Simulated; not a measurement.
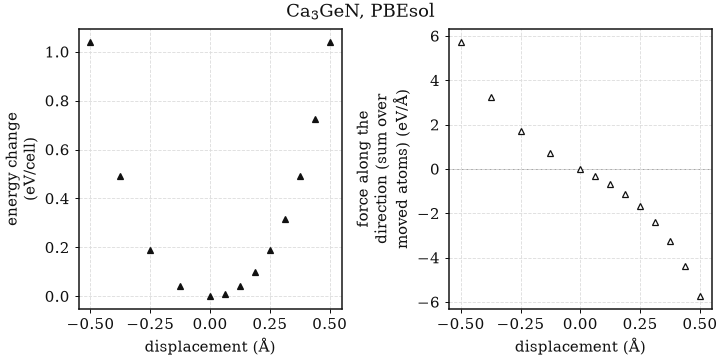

Plotted: energy change and force along the direction (sum over moved atoms) against displacement for Ca₃GeN, space group Pm-3m (No. 221).

The given structure:
```
CELL_PARAMETERS angstrom
4.75730 0.00000 0.00000
0.00000 4.75730 0.00000
0.00000 0.00000 4.75730
ATOMIC_POSITIONS crystal
Ca 0.00000 0.50000 0.50000
Ca 0.50000 0.00000 0.50000
Ca 0.50000 0.50000 0.00000
Ge 0.00000 0.00000 0.00000
N 0.50000 0.50000 0.50000
```

Calculation: all atoms of one element of a crystal moved along a line, all else fixed, by plane-wave density functional theory with PAW datasets, free energies less that of the undisturbed cell; scalar-relativistic. Level: PBEsol, no spin polarisation.

- wave cutoff: 420 eV
- k mesh: 10×10×10
- occupations: Gaussian
- smearing width: 0.15 eV
- k shift: (0, 0, 0) (mesh steps)
- start: as given
- moved element: N
- direction: (1, 0, 0) (Cartesian unit vector)

The points at displacement −0.375, −0.125, 0.25 and 0.5 follow from computed ones by symmetry.

Q: Does the undistorted structure sit at the bottom of the curve?

A: Yes: the energy rises on both sides of the starting structure, which is therefore a minimum along this path.

Q: Read off the course of the force along the direction (sum over moved atoms).

A: It falls from 5.7 eV/Å at displacement −0.5000 Å to −5.7 eV/Å at 0.5000 Å, and changes sign near 0.00 Å.

Caveats: no spin polarisation, a magnetic state may lie lower; reference crystal is not relaxed.

The computed values:

```csv
displacement (Å),energy change (eV/cell),force along the direction (sum over moved atoms) (eV/Å)
-0.5000,1.04,5.7
-0.3750,0.49,3.3
-0.2500,0.19,1.7
-0.1250,0.04,0.7
0.0000,0.00,0.0
0.0625,0.01,-0.3
0.1250,0.04,-0.7
0.1875,0.10,-1.1
0.2500,0.19,-1.7
0.3125,0.31,-2.4
0.3750,0.49,-3.3
0.4375,0.73,-4.4
0.5000,1.04,-5.7
```

Cost: 9 of the runs behind this (PBEsol single point; inputs of 5 atoms) needed 12 to 46 s of wall time each (median 33 s), on one thread of Arm Neoverse V1 or Arm Neoverse V2. Launch command: `dft run input.yaml --threads 1 --pin off --max-ram 2560MiB --backend cpu --events-out ev --progress --plain --runs-dir out`. The hosts were shared, so the times are rough. The program was a development build.
